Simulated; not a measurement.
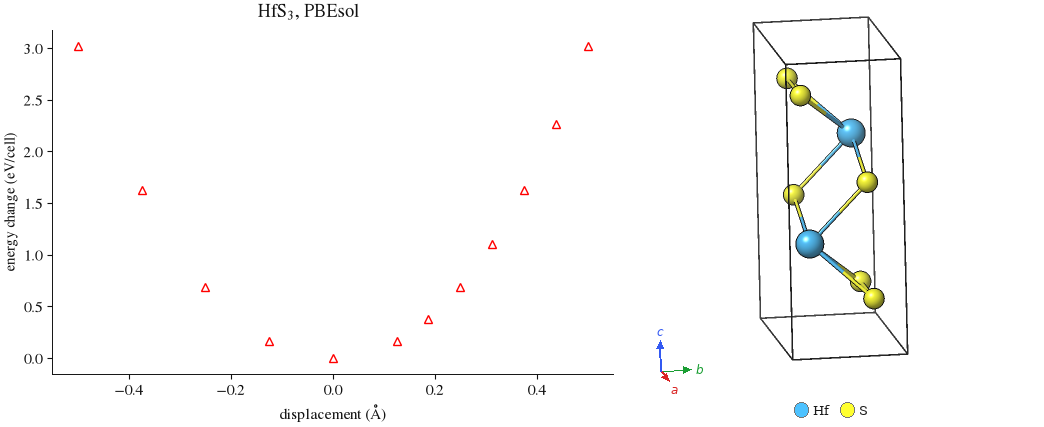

The figure shows the energy change against displacement for HfS₃, space group P2_1/m (No. 11). The cell is drawn beside the plot.

The given structure:
```
CELL_PARAMETERS angstrom
5.03894 0.00000 0.01776
0.00000 3.56800 0.00000
-1.15211 0.00000 9.00592
ATOMIC_POSITIONS crystal
Hf 0.28388 0.75000 0.65263
Hf 0.71612 0.25000 0.34737
S 0.88567 0.75000 0.17656
S 0.11433 0.25000 0.82344
S 0.23816 0.25000 0.44667
S 0.76184 0.75000 0.55333
S 0.52946 0.25000 0.82375
S 0.47054 0.75000 0.17625
```

Method: all atoms of one element of a crystal moved along a line, all else fixed, by plane-wave density functional theory with PAW datasets, free energies less that of the undisturbed cell, pressure positive in compression; scalar-relativistic. Level: PBEsol, no spin polarisation.

| setting | value |
| --- | --- |
| wave cutoff | 420 eV |
| k mesh | 6×8×4 |
| occupations | Gaussian |
| smearing width | 0.05 eV |
| k shift | (0, 0, 0) (mesh steps) |
| start | relaxed |
| moved element | Hf |
| direction | (0, 1, 0) (Cartesian unit vector) |

The points at displacement −0.375, −0.125, 0.25 and 0.5 follow from computed ones by symmetry.

From this curve and the settings, what does the calculation give for the force along the direction (sum over moved atoms), pressure and gap on the k mesh at the same points?

The force along the direction (sum over moved atoms) falls from 13.1 eV/Å at displacement −0.5000 Å to −13.1 eV/Å at 0.5000 Å, and changes sign near 0.00 Å. The pressure goes from 11.0 GPa at displacement −0.5000 Å to 11.0 GPa at 0.5000 Å, not monotonically, with a low of 0.0 GPa at 0.0000 Å. The gap on the k mesh stays open and runs from 0.474 eV at displacement −0.5000 Å to 0.474 eV at 0.5000 Å, with its largest value, 0.904 eV, at −0.1250 Å.

```tsv
displacement (Å)	force along the direction (sum over moved atoms) (eV/Å)	pressure (GPa)	gap on the k mesh (eV)
-0.5000	13.1	11.0	0.474
-0.3750	9.3	6.2	0.525
-0.2500	5.8	2.7	0.749
-0.1250	2.7	0.7	0.904
0.0000	0.0	0.0	0.887
0.1250	-2.7	0.7	0.904
0.1875	-4.2	1.5	0.883
0.2500	-5.8	2.7	0.749
0.3125	-7.5	4.3	0.622
0.3750	-9.3	6.2	0.525
0.4375	-11.1	8.4	0.475
0.5000	-13.1	11.0	0.474
```

Run times: 8 of the runs behind this (PBEsol single point; inputs of 8 atoms) took 25 to 42 s of wall time each (median 32 s), on 2 threads of Arm Neoverse V1. Launch command: `dft run input.yaml --threads 2 --pin off --max-ram 5120MiB --backend cpu --events-out ev --progress --plain --runs-dir out`. The hosts were shared, so the times are rough. The program was a development build.
